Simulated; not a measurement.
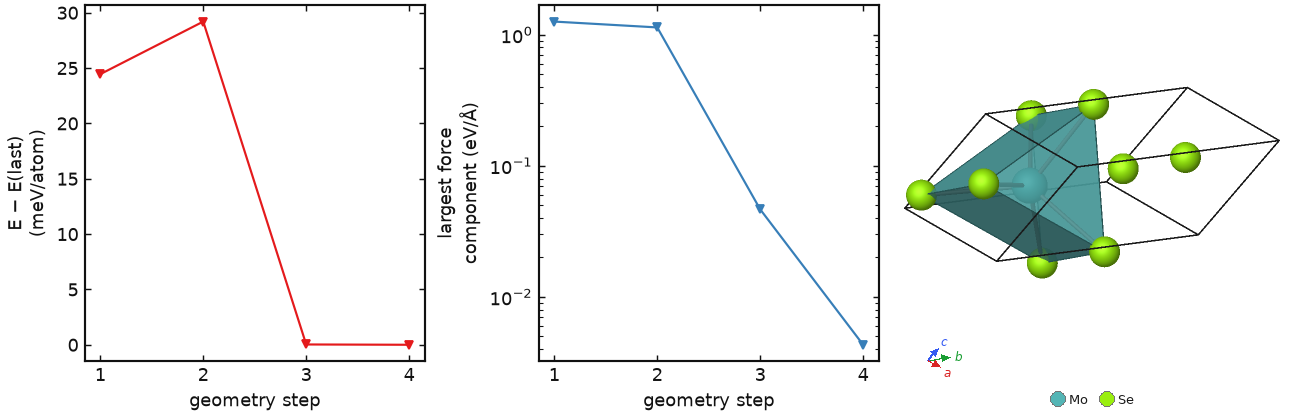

Beside the plot: the structure at the start.

History of a geometry optimisation. Only the atoms move.

```
crystal:
  lattice:
    - [1.646, 0.9503185431, 6.464]
    - [-1.646, 0.9503185431, 6.464]
    - [0.0, -1.9006370862, 6.464]
  atoms:
    - { symbol: Mo, position: [0.3333, 0.3333, 0.3333] }
    - { symbol: Se, position: [0.7496333333, 0.7496333333, 0.7496333333] }
    - { symbol: Se, position: [0.5833, 0.5833, 0.5833] }
basis:
  ecutwfc: "200 eV"
  xc_grid: 3
kpoints:
  mp_grid: { grid: [9, 9, 9] }
hamiltonian:
  xc: pbe
  dispersion: d3bj
scf:
  occupations: { method: gaussian, width: 0.02 }
output:
  forces: true
  eigenvalues: true
  stress: true
relax:
  adjacent_minimum: "off"
  f_tol: 0.01
  max_steps: 40
```

Launched with:
```bash
dft run input.yaml --threads 1 --pin off --max-ram 2560MiB --backend cpu --events-out ev --progress --plain --runs-dir out
```

Question: How did it end, and what did it gain?

Answer: The optimisation met its thresholds at geometry 4, counting the start as the first. The energy fell by about 24 meV/atom from the first step to the last. Step 2 went uphill and was rejected by the line search. The largest force component goes from about 1.3 eV/Å at the start to 4 × 10⁻³ eV/Å at the end.

Question: Is anything amiss with this input?

Answer: Its settings were drawn outside the usual range, so the numbers aren't converged properties of the system.

Cost: the run behind this (3 atoms in its input) took 22 s (wall time) on one thread of Arm Neoverse V2. The host was shared, and the program was a development build.
